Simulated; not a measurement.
System: ZrO2, space group Fm-3m, 3 atoms in the cell.

```cif
data_structure
_symmetry_space_group_name_H-M 'Fm-3m'
_symmetry_Int_Tables_number 225
_cell_length_a 5.1158
_cell_length_b 5.1158
_cell_length_c 5.1158
_cell_angle_alpha 90.000
_cell_angle_beta 90.000
_cell_angle_gamma 90.000
_cell_volume 133.89
loop_
_atom_site_label
_atom_site_type_symbol
_atom_site_symmetry_multiplicity
_atom_site_Wyckoff_symbol
_atom_site_fract_x
_atom_site_fract_y
_atom_site_fract_z
_atom_site_occupancy
Zr1 Zr 4 a 0.00000 0.00000 0.00000 1
O1 O 8 c 0.25000 0.75000 0.75000 1
```

DFT PBE, scalar-relativistic, plane waves, PAW, no spin polarisation, 8×8×8 k mesh, Gaussian smearing of 0.01 eV.

What does the optical spectrum look like?

The smallest direct gap is 3.75 eV; the absorption coefficient reaches a twentieth of its peak at about 4.0 eV. The most prominent peaks of the absorption coefficient lie at 8.5 eV (24) and 10.5 eV (20), heights in 10⁵ cm⁻¹. All three diagonal components agree, so the response is isotropic. It doesn't absorb visible light: direct transitions start above 3.2 eV, in the ultraviolet.

Independent particles: no excitons or local fields.

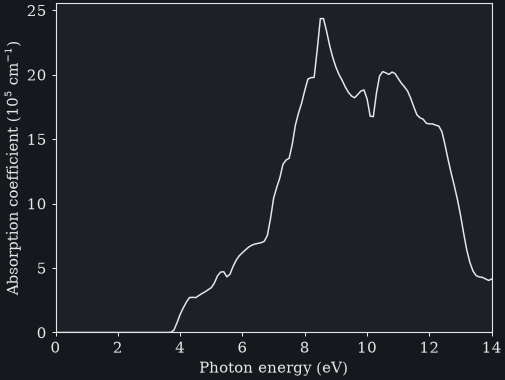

Optical absorption coefficient from interband transitions, 12×12×12 mesh, 0.1 eV broadening.

The PBE single point behind this (3 atoms in its input) took 7.7 s (wall time) on one thread of Intel Xeon 6975P-C (Granite Rapids), with a peak memory of 0.75 GiB. Command: `dft run input.yaml --threads 1 --pin off --max-ram 3072MiB --backend cpu --events-out ev --progress --plain --runs-dir out`. The host was shared, so the time is rough. The program was a development build.
